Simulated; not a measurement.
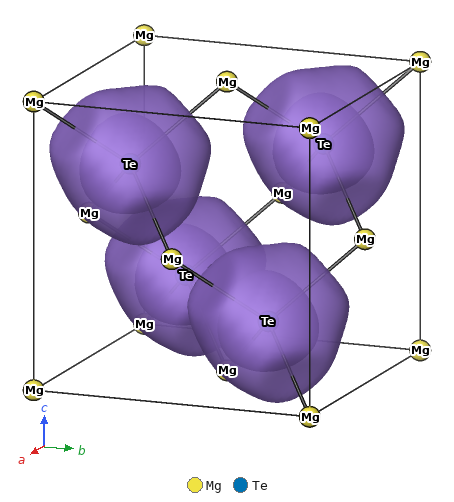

*MgTe. Isosurface of the electron localisation function at 0.6 (purple), seen slightly off an axis. Core shells and regions of very low density are left out. Sticks mark near contacts.*

Space group F-43m; a cell that goes back to a database of computed crystals (as listed there, or changed since), not necessarily the ambient phase.

Method: DFT PBEsol, scalar-relativistic, plane waves, PAW.

In a PAW calculation such maps are meaningful between the atoms, not at the nuclei.

Input file:

```
crystal:
  lattice:
    - [0.0, 3.2221712769, 3.2221712769]
    - [3.2221712769, 0.0, 3.2221712769]
    - [3.2221712769, 3.2221712769, 0.0]
  atoms:
    - { symbol: Mg, position: [0.0, 0.0, 0.0] }
    - { symbol: Te, position: [0.75, 0.75, 0.75] }
basis:
  ecutwfc: 420
kpoints:
  mp_grid: { grid: [8, 8, 8] }
hamiltonian:
  xc: pbesol
scf:
  occupations: { method: gaussian, width: 0.02 }
output:
  forces: true
  stress: true
  eigenvalues: true
  write_density: true
  write_potential: true
  elf: true
  volumetric_format: npy
relax:
  adjacent_minimum: "off"
  f_tol: 0.01
  max_steps: 60
  cell: { stress_tol: 0.1 }
```

Launched as:

```sh
dft run input.yaml --threads 1 --pin off --max-ram 2560MiB --backend cpu --events-out ev --progress --plain --runs-dir out
```

Below, planes, directions and counts refer to the conventional cell (a = 6.44 Å, b = 6.44 Å, c = 6.44 Å, α = 90.00°, β = 90.00°, γ = 90.00°).

The fields are those of the relaxed geometry.

**Identify the bonds, lone pairs and shells in this picture.**

The ELF exceeds this value in four regions wrapped around Te (the valence shell of each), counted in one cell of 8 atoms. Regions shared between cells count once. Along the contacts the grid gives the following. Mg–Te (2.79 Å): the ELF peaks at about 0.85 in the valence shell of Te, 1.4 Å from its nucleus, and is about 0.85 at the midpoint.

**Metal or insulator at this level of theory?**

It is gapped, with a Kohn–Sham gap of 2.3 eV on the k-point mesh (the band edges may lie off the mesh, which would make the gap smaller).

Time and hardware: the PBEsol cell relaxation behind this (2 atoms in its input) took 4.9 s (wall time) on one thread of Intel Xeon 6975P-C (Granite Rapids), with a peak memory of 0.42 GiB. The host was shared, and the program was a development build.
